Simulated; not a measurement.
## LaScSi: an electron-density study

Space group I4/mmm; spin-polarised. Net moment 1.4 μB in the 6-atom cell of the calculation; not all magnetic orders were tried. The cell comes from a database of computed structures, not from a measurement.

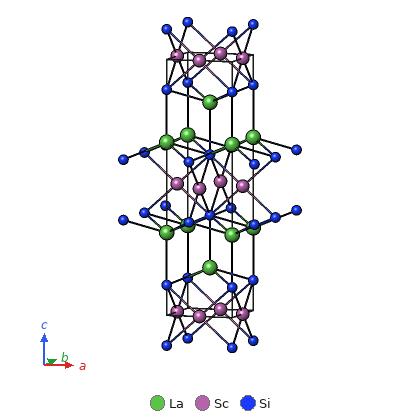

The conventional cell.

Input file:

```
crystal:
  lattice:
    - [0.0, -4.3531646388, 0.0]
    - [4.3531646388, 0.0, 0.0]
    - [-2.1765823194, 2.1765823194, 8.142662212]
  atoms:
    - { symbol: La, position: [0.32311232, 0.32311232, 0.64622464], spin: 1.0 }
    - { symbol: La, position: [0.67688768, 0.67688768, 0.35377536], spin: 1.0 }
    - { symbol: Sc, position: [0.5, 0.0, 0.0] }
    - { symbol: Sc, position: [0.0, 0.5, 0.0] }
    - { symbol: Si, position: [0.11808904, 0.11808904, 0.23617808] }
    - { symbol: Si, position: [0.88191096, 0.88191096, 0.76382192] }
magnetization:
  spin_polarized: true
basis:
  ecutwfc: 420
  fft_grid_basis: typed
kpoints:
  mp_grid: { grid: [8, 8, 8] }
hamiltonian:
  xc: pbe
  pseudopotentials: { kind: paw }
scf:
  occupations: { method: gaussian, width: 0.05 }
output:
  forces: true
  stress: true
  eigenvalues: true
  bader: true
  write_density: true
  volumetric_format: npy
  populations: true
  elf: true
```

Launched as:

```sh
dft run input.yaml --threads 2 --pin off --max-ram 4096MiB --backend cpu --events-out ev --progress --plain --runs-dir out
```

The picture shows the conventional cell (a = 4.35 Å, b = 4.35 Å, c = 16.29 Å, α = 90.00°, β = 90.00°, γ = 90.00°).

Theory: DFT PBE, scalar-relativistic, plane waves, PAW.

Core electrons are frozen (PAW), so the maps are meaningful between the atoms, not at the nuclei.

Part 1: Bonding charge

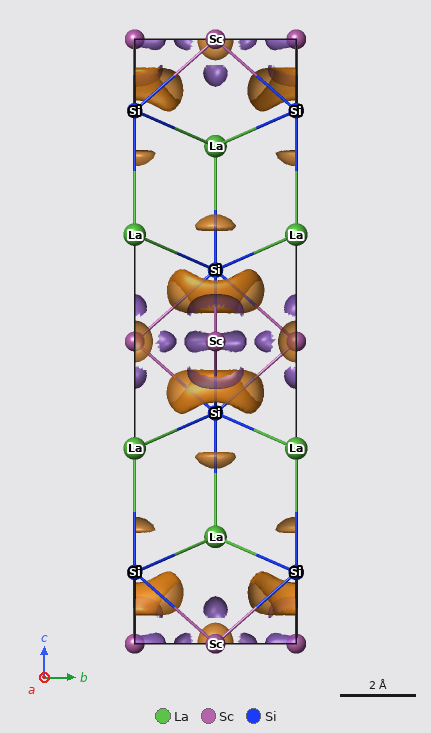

Deformation density (self-consistent density less superposed neutral spherical atoms): orange surfaces at +0.03 and purple ones at −0.03 e/Å³, in the conventional cell seen along the a axis (the regions close to the nuclei are left out). Cores are masked to 1.0 Å (La), 1.0 Å (Sc) and 0.8 Å (Si).

**Read the map: where is density gained and where lost?**

Sc–Si (2.90 Å): Δρ is +0.03 e/Å³ at the midpoint. Sc–Sc (3.08 Å): Δρ is −0.02 e/Å³ at the midpoint. La–Si (3.22 Å): Δρ is +0.019 e/Å³ at the midpoint, so little or no bond charge builds up halfway. Over the whole cell, outside the masked cores, the largest gain, 0.04 e/Å³, lies 1.3 Å from a silicon nucleus, and the largest loss lies at the edge of the masked core of Sc. The rearranged charge, half the integral of |Δρ|, is about 0.19 e an atom. Bader charges: La +1.10, Sc +0.94 and Si −2.04 e. Among metals such charges hang on how the charge between the atoms is shared out.

Part 2: States by energy

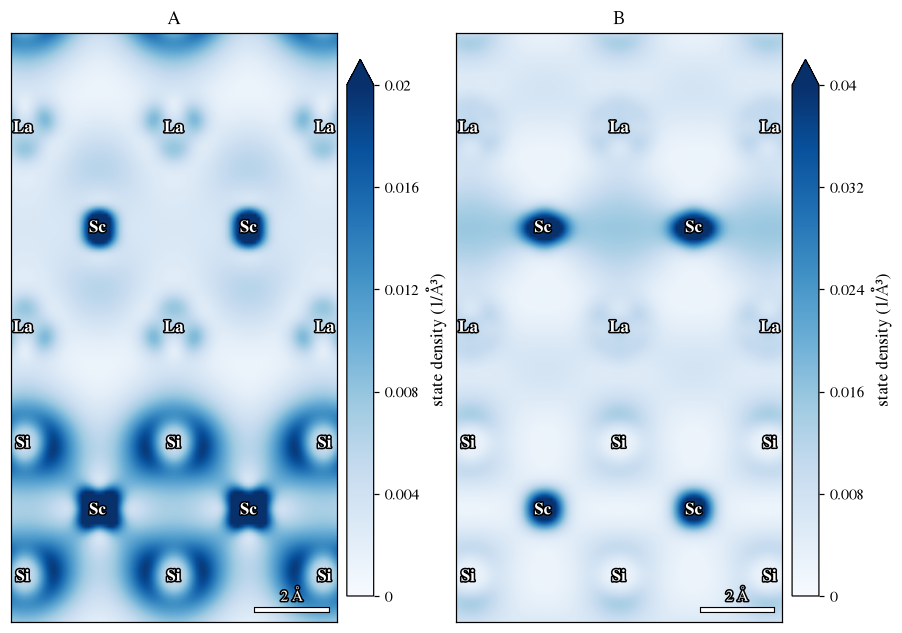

LaScSi: densities of the states in two energy windows, on the (010) plane of the conventional cell.

**Match the panels to the energy ranges (zero at the Fermi level): −2.5 to −1.2 eV and −1.2 to 0.0 eV.**

Panel A: −2.5 to −1.2 eV, the middle third of the occupied valence band, mainly Si 3p (50 %), La 5d (20 %) and Sc 3d (20 %).
Panel B: −1.2 to 0.0 eV, the filled states just under the Fermi level, mainly La 5d (35 %), Sc 3d (30 %) and Si 3p (25 %).
The characters are Löwdin shares on a minimal set of atomic orbitals.

Part 3: Another level of theory

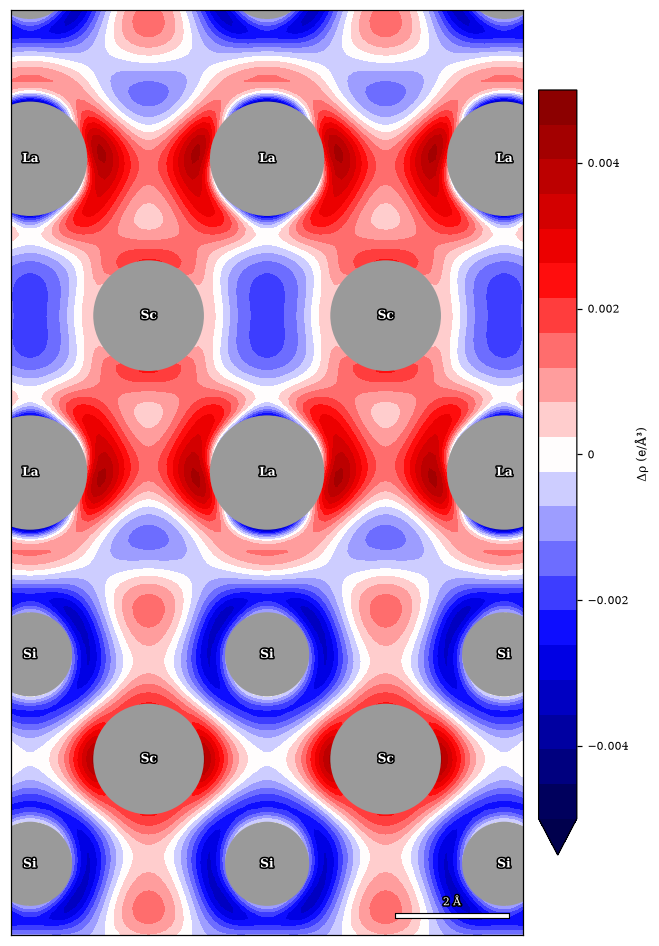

LaScSi: difference of two self-consistent densities at the same geometry, ρ(PBEsol) − ρ(PBE), on the (100) plane of the conventional cell. Grey discs cover the cores, where the PAW densities can't be compared. Cores are masked to 1.0 Å (La), 1.0 Å (Sc) and 0.8 Å (Si).

Both runs: unnamed code, scalar-relativistic, plane waves and PAW, same cutoff, k-points and PAW files (made with PBE).

**What differs between the two levels of theory?**

Against PBE, and outside the masked cores, the largest gain, 0.004 e/Å³, lies 1.4 Å from a lanthanum nucleus, and the largest loss, 0.003 e/Å³, lies 1.0 Å from a silicon nucleus.
- Bader charges are La +1.10, Sc +0.94 and Si −2.04 e with PBE and La +1.05, Sc +0.92 and Si −1.98 e with PBEsol. Among metals such charges hang on how the charge between the atoms is shared out.
- At this volume the pressure is −1 GPa with PBE and −3 GPa with PBEsol.
- The integrated |spin density| goes from 1.5 to 0.0 μB in the cell of the calculation, and part of the map comes from this change.

Part 4: Taking out a sublattice

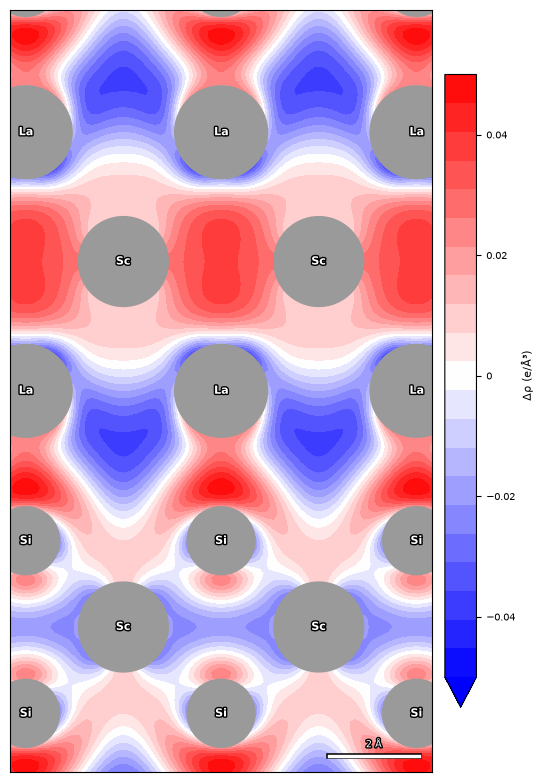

Density of the crystal less the densities of its La sublattice and of the rest (Sc and Si), each computed alone with the atoms in place (the rest with spin, the La sublattice without): a map on the (100) plane of the conventional cell, with grey discs over the atomic cores. Cores are masked to 1.0 Å (La), 1.0 Å (Sc) and 0.8 Å (Si).

**What does the difference density show?**

Over the whole cell, outside the masked cores, the largest gain, 0.05 e/Å³, lies 1.3 Å from a silicon nucleus, and the largest loss, 0.04 e/Å³, lies 2.5 Å from a lanthanum nucleus and 3.1 Å from a silicon one. About 0.6 e is rearranged for each La atom. By Bader's partition La carries +1.10 e, so it gives electrons to the rest. Among metals such charges hang on how the charge between the atoms is shared out.

**What is E(crystal) − E(La sublattice) − E(rest) for each La atom?**

E(crystal) − E(La sublattice) − E(rest) is −4.5 eV for each La atom (negative: bound). The references are the frozen sublattices, not the elements, so this isn't a formation energy. A moment in a sublattice run without spin would make it less negative.

Part 5: Change of volume

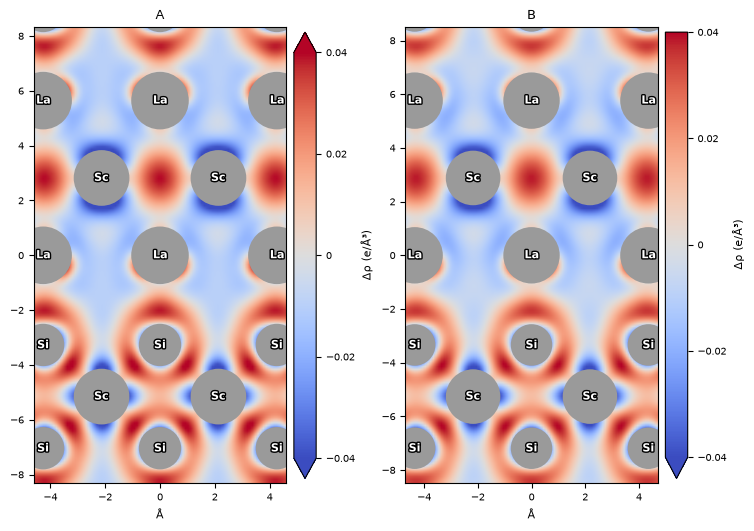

LaScSi: deformation density on the (100) plane of the conventional cell at two volumes, with the same fractional coordinates and one colour scale. Grey discs cover the cores. Panel A has 94 % of the volume of panel B.

**How do bonds, bonding charge and pressure respond to this change of volume?**

From B to A, Sc–Si goes from 2.90 to 2.85 Å, and Δρ at its midpoint from +0.03 to +0.04 e/Å³.
- The pressure is −0.7 GPa in B and 3.1 GPa in A.
- The rearranged charge is 0.19 e an atom in B and 0.18 e in A.
- The net moment is 1.41 μB a cell in B and 0.19 μB in A.

Part 6: Putting it together

The two pressures give a mean stiffness −ΔP/Δln V of about 62 GPa over this range, with the atoms held at their fractional positions.

Run times: 110 s (base cell), 45 s (state densities), 120 s (PBEsol), 54 s (the rest), 22 s (sublattice La) and 2.2 min (scaled cell), on 2 threads of Arm Neoverse N1 (shared host).
